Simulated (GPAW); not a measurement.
# TiNi (Pm-3m) in GPAW: convergence with convergence criteria

Aim: find how far convergence criteria must go before the results for TiNi settle, at PBE. This setting moves, with any that are tied to it; all else stays.

All numbers are computed with GPAW 26.7.0; they aren't measurements. Logs are shortened: lines on timing, memory, paths and dates and some standing lists are left out, and cuts for length are marked. The log counts tension as positive stress, the text compression.

## 1. Starting point

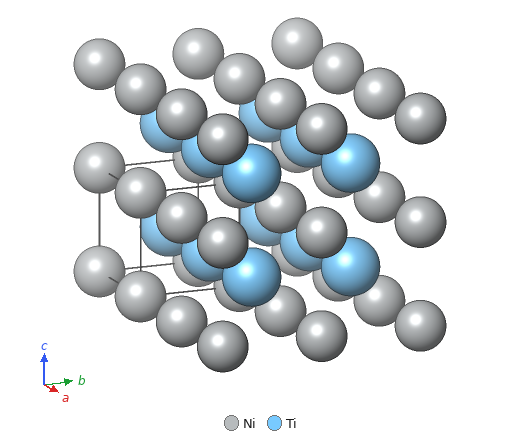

The structure, seen slightly off an axis (nickel light grey, titanium blue).

The cell comes from a database or a generator and needn't be the stable form of this composition.

## 2. With convergence criteria density=0.001 energy=0.01 eigenstates=0.0001

The input, run.py:

```python
from ase.dft.bandgap import bandgap
from ase.io import read, write
from ase.units import GPa
from gpaw import GPAW, PW

atoms = read('TiNi.xyz')
atoms.set_initial_magnetic_moments([1.0, 1.0])

calc = GPAW(mode=PW(600),
            xc='PBE',
            kpts={'size': (7, 7, 7), 'gamma': True},
            occupations={'name': 'fermi-dirac', 'width': 0.05},
            nbands=27,
            convergence={'density': 0.001, 'energy': 0.01, 'eigenstates': 0.0001},
            maxiter=100,
            txt='gpaw.txt')
atoms.calc = calc
energy = atoms.get_potential_energy()
forces = atoms.get_forces()
stress = atoms.get_stress()
calc.write('gs.gpw')
write('result.traj', atoms)
print(f'Energy: {energy:.6f} eV')
print('Forces (eV/A):')
print(forces.round(4))
print('Stress (GPa):', (stress / GPa).round(3))
print('Moments:', calc.get_magnetic_moments().round(3))
print('Fermi level:', round(calc.get_fermi_level(), 4), 'eV')
print(f'Gap: {bandgap(calc)[0]:.4f} eV, direct: {bandgap(calc, direct=True)[0]:.4f} eV')
```

The input, TiNi.xyz:

```xyz
2
Lattice="2.9880661300 0.0000000000 0.0000000000 0.0000000000 2.9880661300 0.0000000000 0.0000000000 0.0000000000 2.9880661300" Properties=species:S:1:pos:R:3 pbc="T T T"
Ni     0.0000000000      0.0000000000      0.0000000000
Ti     1.4940330650      1.4940330650      1.4940330650
```

Potentials or basis: GPAW PAW data sets (gpaw-data 1.2.1), pw.

Run with:

```console
> OMP_NUM_THREADS=1 python run.py
```

gpaw.txt:

```text
__  _  _
 | _ |_)|_||  |
 |__||  | ||/\| - 26.7.0

Input parameters:
  mode=PW(ecut=600.0),
  convergence={'density': 0.001, 'energy': 0.01, 'eigenstates': 0.0001},
  kpts=MonkhorstPack(size=(7, 7, 7), gamma=True),
  maxiter=100,
  nbands=27,
  occupations=Occupations(name='fermi-dirac', width=0.05),
  xc=XC(name='PBE')

Diagonalizing LCAO Hamiltonian
Converting LCAO to pw mode
   .------.
  /|      |
 * |      |
 | |  Ti  |
 | .------.
 |/      /
 Ni-----*

Atoms  # Å, Bohr magnetons
|   | symbol |        x |        y |        z |    initial magnetic moments |
|---|--------|----------|----------|----------|-----------------------------|
| 0 |     Ni | 0.000000 | 0.000000 | 0.000000 | ( 0.0000,  0.0000,  1.0000) |
| 1 |     Ti | 1.494033 | 1.494033 | 1.494033 | ( 0.0000,  0.0000,  1.0000) |

Unit cell  # Å
| periodic |        x |        y |        z |  lengths |    angles |
|----------|----------|----------|----------|----------|-----------|
|      yes | 2.988066 | 0.000000 | 0.000000 | 2.988066 | 90.000000 |
|      yes | 0.000000 | 2.988066 | 0.000000 | 2.988066 | 90.000000 |
|      yes | 0.000000 | 0.000000 | 2.988066 | 2.988066 | 90.000000 |

Number of symmetries: 48
Symmetry operations  # r_c * U_cc + t_c -> r_c
|    | kind |            matrix            |
|----|------|------------------------------|
|  0 |  E   |  1, 0, 0,  0, 1, 0,  0, 0, 1 |
|  1 |  σ   |  1, 0, 0,  0, 1, 0,  0, 0,-1 |
|  2 |  σ   |  1, 0, 0,  0, 0, 1,  0, 1, 0 |
|  3 |  C4  |  1, 0, 0,  0, 0, 1,  0,-1, 0 |
|  4 |  C4  |  1, 0, 0,  0, 0,-1,  0, 1, 0 |
|  5 |  σ   |  1, 0, 0,  0, 0,-1,  0,-1, 0 |
|  6 |  σ   |  1, 0, 0,  0,-1, 0,  0, 0, 1 |
|  7 |  C2  |  1, 0, 0,  0,-1, 0,  0, 0,-1 |
|  8 |  σ   |  0, 1, 0,  1, 0, 0,  0, 0, 1 |
|  9 |  C2  |  0, 1, 0,  1, 0, 0,  0, 0,-1 |
| 10 |  C3  |  0, 1, 0,  0, 0, 1,  1, 0, 0 |
| 11 |  S6  |  0, 1, 0,  0, 0, 1, -1, 0, 0 |
| 12 |  S6  |  0, 1, 0,  0, 0,-1,  1, 0, 0 |
| 13 |  C3  |  0, 1, 0,  0, 0,-1, -1, 0, 0 |
| 14 |  C4  |  0, 1, 0, -1, 0, 0,  0, 0, 1 |
| 15 |  S4  |  0, 1, 0, -1, 0, 0,  0, 0,-1 |
| 16 |  C3  |  0, 0, 1,  1, 0, 0,  0, 1, 0 |
| 17 |  S6  |  0, 0, 1,  1, 0, 0,  0,-1, 0 |
| 18 |  σ   |  0, 0, 1,  0, 1, 0,  1, 0, 0 |
| 19 |  C4  |  0, 0, 1,  0, 1, 0, -1, 0, 0 |
| 20 |  C2  |  0, 0, 1,  0,-1, 0,  1, 0, 0 |
| 21 |  S4  |  0, 0, 1,  0,-1, 0, -1, 0, 0 |
| 22 |  S6  |  0, 0, 1, -1, 0, 0,  0, 1, 0 |
| 23 |  C3  |  0, 0, 1, -1, 0, 0,  0,-1, 0 |
| 24 |  S6  |  0, 0,-1,  1, 0, 0,  0, 1, 0 |
| 25 |  C3  |  0, 0,-1,  1, 0, 0,  0,-1, 0 |
| 26 |  C4  |  0, 0,-1,  0, 1, 0,  1, 0, 0 |
| 27 |  σ   |  0, 0,-1,  0, 1, 0, -1, 0, 0 |
| 28 |  S4  |  0, 0,-1,  0,-1, 0,  1, 0, 0 |
| 29 |  C2  |  0, 0,-1,  0,-1, 0, -1, 0, 0 |
| 30 |  C3  |  0, 0,-1, -1, 0, 0,  0, 1, 0 |
| 31 |  S6  |  0, 0,-1, -1, 0, 0,  0,-1, 0 |
| 32 |  C4  |  0,-1, 0,  1, 0, 0,  0, 0, 1 |
| 33 |  S4  |  0,-1, 0,  1, 0, 0,  0, 0,-1 |
| 34 |  S6  |  0,-1, 0,  0, 0, 1,  1, 0, 0 |
| 35 |  C3  |  0,-1, 0,  0, 0, 1, -1, 0, 0 |
| 36 |  C3  |  0,-1, 0,  0, 0,-1,  1, 0, 0 |
| 37 |  S6  |  0,-1, 0,  0, 0,-1, -1, 0, 0 |
| 38 |  σ   |  0,-1, 0, -1, 0, 0,  0, 0, 1 |
| 39 |  C2  |  0,-1, 0, -1, 0, 0,  0, 0,-1 |
| 40 |  σ   | -1, 0, 0,  0, 1, 0,  0, 0, 1 |
| 41 |  C2  | -1, 0, 0,  0, 1, 0,  0, 0,-1 |
| 42 |  C2  | -1, 0, 0,  0, 0, 1,  0, 1, 0 |
| 43 |  S4  | -1, 0, 0,  0, 0, 1,  0,-1, 0 |
| 44 |  S4  | -1, 0, 0,  0, 0,-1,  0, 1, 0 |
| 45 |  C2  | -1, 0, 0,  0, 0,-1,  0,-1, 0 |
| 46 |  C2  | -1, 0, 0,  0,-1, 0,  0, 0, 1 |
| 47 |  i   | -1, 0, 0,  0,-1, 0,  0, 0,-1 |

BZ-sampling:
  Number of BZ points: 343
  Number of IBZ points: 20

  Monkhorst-Pack size: [7, 7, 7]
  Monkhorst-Pack shift: [0, 0, 0]

K-points  # in reciprocal-cell coordinates
|     |                                coordinates |     weight |
|-----|--------------------------------------------|------------|
|   0 | (  0.00000000,   0.00000000,   0.00000000) | 0.00291545 |
|   1 | (  0.14285714,   0.00000000,   0.00000000) | 0.01749271 |
|   2 | (  0.14285714,   0.14285714,   0.00000000) | 0.03498542 |
|   3 | (  0.14285714,   0.14285714,   0.14285714) | 0.02332362 |
|   4 | (  0.28571429,   0.00000000,   0.00000000) | 0.01749271 |
|   5 | (  0.28571429,   0.14285714,   0.00000000) | 0.06997085 |
|   6 | (  0.28571429,   0.14285714,   0.14285714) | 0.06997085 |
|   7 | (  0.28571429,   0.28571429,   0.00000000) | 0.03498542 |
|   8 | (  0.28571429,   0.28571429,   0.14285714) | 0.06997085 |
|   9 | (  0.28571429,   0.28571429,   0.28571429) | 0.02332362 |
| ... |                                            |            |
|  19 | (  0.42857143,   0.42857143,   0.42857143) | 0.02332362 |

Plane wave coefficients: 905
Cutoff: 600.0 eV

Spin-components: 2 (collinear spins)
Bands:           27
Projectors:      12
Spin-degeneracy: 1
Datatype:        complex128

Parallelization:
  kpt:    1
  domain: 1
  band:   1

Density:
  Valence electrons: 28.0
  Components: 2
  Grid points: [18 18 18]
  Charge: 0.0  # |e|

Potential:
  Grid points: [18 18 18]

species:
  Ni:
    name:    Nickel
    Z:       28.0
    valence: 16
    core:    12
    charge:  0.0  # [|e|]
    compensation charges:
      type: gauss
      rc: 0.36  # [Å]
      lmax: 2
    cutoffs:
      filter: 2.14  # [Å]
      core: 1.98  # [Å]
    projectors
    | kind |    occ | energy [eV] | rcut [Å] |
    |------|--------|-------------|----------|
    |   4s |  2.000 |      -5.642 |    1.164 |
    |   3p |  6.000 |     -71.394 |    1.207 |
    |   4p |  0.000 |      -1.226 |    1.207 |
    |   3d |  8.000 |      -8.875 |    1.138 |
    |    s |        |      21.570 |    1.164 |
    |    d |        |      18.337 |    1.138 |

    Using partial waves for Ni as LCAO basis

  Ti:
    name:    Titanium
    Z:       22.0
    valence: 12
    core:    10
    charge:  0.0  # [|e|]
    compensation charges:
      type: gauss
      rc: 0.38  # [Å]
      lmax: 2
    cutoffs:
      filter: 2.23  # [Å]
      core: 1.02  # [Å]
    projectors
    | kind |    occ | energy [eV] | rcut [Å] |
    |------|--------|-------------|----------|
    |   3s |  2.000 |     -62.623 |    1.270 |
    |   4s |  2.000 |      -4.466 |    1.270 |
    |   3p |  6.000 |     -38.862 |    1.058 |
    |   4p |  0.000 |      -1.466 |    1.058 |
    |   3d |  2.000 |      -4.258 |    1.058 |
    |    d |        |      22.953 |    1.058 |

    Using partial waves for Ti as LCAO basis

Reference energy: -64592.012729  # eV

eigensolver:
  PPCG
  Converge bands: occupied
  niter=2

density mixing:
  MSR1-Mixer
  Pratt-step length: 0.05
  Maximum mixing coefficient: 0.75
  Old densities: 10
  SVD Regularization: 0.005
  Good broyden scale: 1.0
  Trust region scale: 1.0
  Backstep threshold: 4.0
  History deletion threshold: 6.0
  Fourier metric: weight=20.0, sigma=0.015

occupation numbers:
  Fermi-Dirac:
    width: 0.0500  # eV

poisson solver:
  ecut: 4800.0  # eV

xc functional:
  name: PBE with 2 nearest neighbor stencil

convergence criteria:
- Maximum integral of absolute [dens]ity change: 0.001 electrons / valence electron
- Maximum [total energy] change in last 3 cyles: 0.01 eV / valence electron
- Maximum integral of absolute [eigenst]ate change: 0.0001 eV^2 / valence electron
maximum number of iterations: 100

SCF iterations
|iter     | |      energy | eigst |  dens |  magmom |
|---------|-|-------------|-------|-------|---------|
|iter:   1| |  -15.537101 | +0.03 |       |  +2.0044|
|iter:   2| |  -14.875585 | -2.34 | -0.90 |  +1.9281|
|iter:   3| |  -14.520991 | -2.32 | -1.01 |  +1.6099|
|iter:   4| |  -14.629326 | -2.80 | -1.31 |  +1.2868|
|iter:   5| |  -14.645784c| -3.06 | -1.36 |  +0.9356|
|iter:   6| |  -14.688762c| -3.10 | -1.65 |  +0.4611|
|iter:   7| |  -14.701162c| -3.92 | -2.01 |  +0.1587|
|iter:   8| |  -14.702988c| -3.99 | -2.27 |  +0.1037|
|iter:   9| |  -14.703307c| -4.83c| -2.72 |  +0.0864|
|iter:  10| |  -14.703479c| -4.36c| -2.97 |  +0.0328|
|iter:  11| |  -14.703496c| -4.18c| -3.11c|  -0.0012|

Converged in 11 steps
Energy contributions relative to reference atoms: (reference = -64592.012729)

Energy contributions:
  Kinetic:          12.250932
  Coulomb:         -10.931834
  Zero:              0.167950
  External:          0.000000
  Xc:              -16.181448
  Entropy:          -0.018192
  Spinorbit:         0.000000
  ----------------------------
  Free energy:     -14.712592
  Extrapolated:    -14.703496

dipole moment: (-6.157726, -6.157726, -6.157726)  # |e|*Ang

Total magnetic moment: (0.000000, 0.000000, -0.001155)

Local magnetic moments
|        x |        y |         z |
|----------|----------|-----------|
| 0.000000 | 0.000000 | -0.000300 |  # Ni   0
| 0.000000 | 0.000000 | -0.002189 |  # Ti   1

Fermi level: 9.428
Eigenvalues  # (at kpt = [0.000, 0.000, 0.000])
| band index |      eig [eV] | occ [0-1] |      eig [eV] | occ [0-1] |
|------------|---------------|-----------|---------------|-----------|
|          0 |       -54.566 |     1.000 |       -54.568 |     1.000 |
|        ... |               |           |               |           |
|          5 |       -23.865 |     1.000 |       -23.867 |     1.000 |
|          6 |       -23.865 |     1.000 |       -23.867 |     1.000 |
|          7 |         1.529 |     1.000 |         1.531 |     1.000 |
|          8 |         5.477 |     1.000 |         5.474 |     1.000 |
|          9 |         5.477 |     1.000 |         5.474 |     1.000 |
|         10 |         7.406 |     1.000 |         7.406 |     1.000 |
|         11 |         7.406 |     1.000 |         7.406 |     1.000 |
|         12 |         7.406 |     1.000 |         7.406 |     1.000 |
|         13 |         9.875 |     0.000 |         9.868 |     0.000 |
|         14 |         9.875 |     0.000 |         9.868 |     0.000 |
|         15 |        12.015 |     0.000 |        12.015 |     0.000 |
|         16 |        12.015 |     0.000 |        12.015 |     0.000 |
|         17 |        12.015 |     0.000 |        12.015 |     0.000 |
|         18 |        18.024 |     0.000 |        18.027 |     0.000 |
|         19 |        18.024 |     0.000 |        18.027 |     0.000 |
|         20 |        18.024 |     0.000 |        18.027 |     0.000 |
|        ... |               |           |               |           |
|         26 |        30.472 |     0.000 |        30.474 |     0.000 |

No gap
No difference between direct/indirect transitions

Forces  # eV/Ang
|        x |        y |       z |
|----------|----------|---------|
|  0.00000 |  0.00000 | 0.00000 |  # Ni   0
| -0.00000 | -0.00000 | 0.00000 |  # Ti   1

Stress tensor  # eV/Ang^3
|         x |         y |         z |
|-----------|-----------|-----------|
| -0.022493 |  0.000000 |  0.000000 |
|  0.000000 | -0.022493 |  0.000000 |
|  0.000000 |  0.000000 | -0.022493 |

# Writing to gs.gpw (mode='')
```

Run time: 27 s. Hardware: 1 thread of Arm Neoverse V1, shared host; peak memory 0.16 GiB.

What came out:

| Property | Result |
| --- | --- |
| Free energy | -14.7126 eV |
| Pressure | 3.6 GPa |
| Band gap on the k mesh | none (metal or under the smearing width) |
| Net moment | 0.00 μB per cell |

## 3. With convergence criteria default

run.py: that of step 2 with these lines changed.

```diff
@@ -13,3 +13,2 @@
             nbands=27,
-            convergence={'density': 0.001, 'energy': 0.01, 'eigenstates': 0.0001},
             maxiter=100,
```

TiNi.xyz is that of step 2.

Potentials or basis: GPAW PAW data sets (gpaw-data 1.2.1), pw.

Run with:

```console
> OMP_NUM_THREADS=1 python run.py
```

It took 36 s on 1 thread of Arm Neoverse V1, shared host; peak memory 0.16 GiB.

It converged, with:

| Item | Value |
| --- | --- |
| Free energy | -14.7126 eV |
| Pressure | 3.9 GPa |
| Band gap on the k mesh | none (metal or under the smearing width) |
| Net moment | 0.00 μB per cell |

## 4. With convergence criteria density=1e-05 energy=1e-05

run.py: that of step 3 with these lines changed.

```diff
@@ -13,2 +13,3 @@
             nbands=27,
+            convergence={'density': 1e-05, 'energy': 1e-05},
             maxiter=100,
```

TiNi.xyz is that of step 3.

Run with:

```console
> OMP_NUM_THREADS=1 python run.py
```

It took 36 s on 1 thread of Arm Neoverse V1, shared host; peak memory 0.16 GiB.

It converged, with:

* Free energy: -14.7126 eV
* Pressure: 3.9 GPa
* Band gap on the k mesh: none (metal or under the smearing width)
* Net moment: 0.00 μB per cell

## 5. With convergence criteria density=1e-05 forces=0.0001

run.py: that of step 4 with these lines changed.

```diff
@@ -13,3 +13,3 @@
             nbands=27,
-            convergence={'density': 1e-05, 'energy': 1e-05},
+            convergence={'density': 1e-05, 'forces': 0.0001},
             maxiter=100,
```

TiNi.xyz is that of step 4.

Run with:

```console
> OMP_NUM_THREADS=1 python run.py
```

Wall time 37 s (1 thread of Arm Neoverse V1, shared host); peak memory 0.16 GiB.

It converged, with:

| Property | Result |
| --- | --- |
| Free energy | -14.7126 eV |
| Pressure | 3.9 GPa |
| Band gap on the k mesh | none (metal or under the smearing width) |
| Net moment | 0.00 μB per cell |

## 6. With convergence criteria density=1e-06 energy=1e-06 eigenstates=1e-10

run.py: that of step 5 with these lines changed.

```diff
@@ -13,3 +13,3 @@
             nbands=27,
-            convergence={'density': 1e-05, 'forces': 0.0001},
+            convergence={'density': 1e-06, 'energy': 1e-06, 'eigenstates': 1e-10},
             maxiter=100,
```

TiNi.xyz is that of step 5.

Potentials or basis: GPAW PAW data sets (gpaw-data 1.2.1), pw.

Run with:

```console
> OMP_NUM_THREADS=1 python run.py
```

Run time: 40 s. Hardware: 1 thread of Arm Neoverse V1, shared host; peak memory 0.16 GiB.

The run converged. Its results:

```
Free energy            : -14.7126 eV
Pressure               : 3.9 GPa
Band gap on the k mesh : none (metal or under the smearing width)
Net moment             : 0.00 μB per cell
```

## 7. The series at a glance

| convergence criteria | energy less the tightest run, at zero smearing (meV/atom) | pressure (GPa) | SCF cycles | CPU time (s) | peak memory (GiB) |
| --- | --- | --- | --- | --- | --- |
| density=0.001 energy=0.01 eigenstates=0.0001 | 0.00 | 3.60 | 11 | 27 | 0.16 |
| default | 0.00 | 3.88 | 15 | 36 | 0.16 |
| density=1e-05 energy=1e-05 | 0.00 | 3.88 | 15 | 36 | 0.16 |
| density=1e-05 forces=0.0001 | 0.00 | 3.88 | 16 | 37 | 0.16 |
| density=1e-06 energy=1e-06 eigenstates=1e-10 | 0.00 | 3.88 | 17 | 40 | 0.16 |

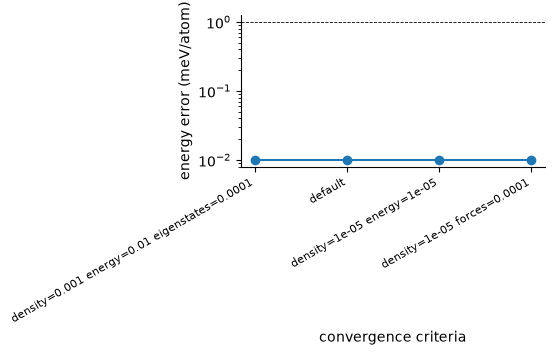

Size of the energy error against the tightest run, which is left out; errors under 0.01 meV/atom are drawn at 0.01, and the dashed line marks 1 meV/atom.

Against the tightest run, the energy stays within 1 meV/atom from density=0.001 energy=0.01 eigenstates=0.0001 on; the pressure stays within 0.1 GPa from default on. The tightest run that finished is the yardstick and may itself not be fully converged.

Caveats: the stock nickel data set gives pressures a few GPa off other programs.
